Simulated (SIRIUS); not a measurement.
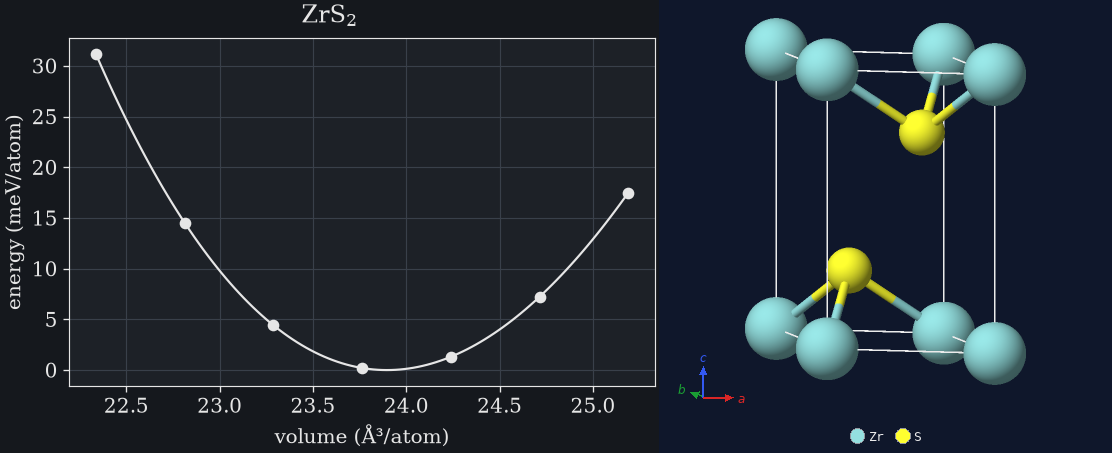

Method: all-electron LAPW DFT, no spin polarisation; energies at scaled volumes of the given cell, shape and fractions fixed, counted from the fit's minimum, third-order Birch-Murnaghan fit (SIRIUS 7.12.0). Level: PBE.

k mesh 8×8×5; occupations Fermi–Dirac; smearing width 0.05 eV; potentials all electron FP LAPW; program settings basis apw+lo standard, gk cutoff 3.58 1/bohr, pw cutoff 20 1/bohr.

Cell as given: a = 3.691 Å, b = 3.691 Å, c = 6.041 Å, α = 90.00°, β = 90.00°, γ = 120.00°; 3 atoms.

Caption: Energy against volume for ZrS₂, space group P-3m1 (No. 164). The conventional cell is drawn beside the plot.

A third-order Birch–Murnaghan fit gives V0 = 23.90 Å³/atom, B0 = 87.6 GPa and B′ = 4.1. The energy is 31.14 meV/atom at volume 22.34 Å³/atom and 17.48 meV/atom at 25.19 Å³/atom; the lowest computed point is at volume 23.76 Å³/atom (0.19 meV/atom), and no other minimum shows.

Limits of the calculation: the atomic fractions, and in a volume scan the shape, are frozen while scaling, which makes layered, chain and framework solids too stiff.

Run time: the PBE equation of state behind this (3 atoms in its input) took 14 min of wall time on one thread of Arm Neoverse V2. The host was shared with other jobs, which can slow a run.
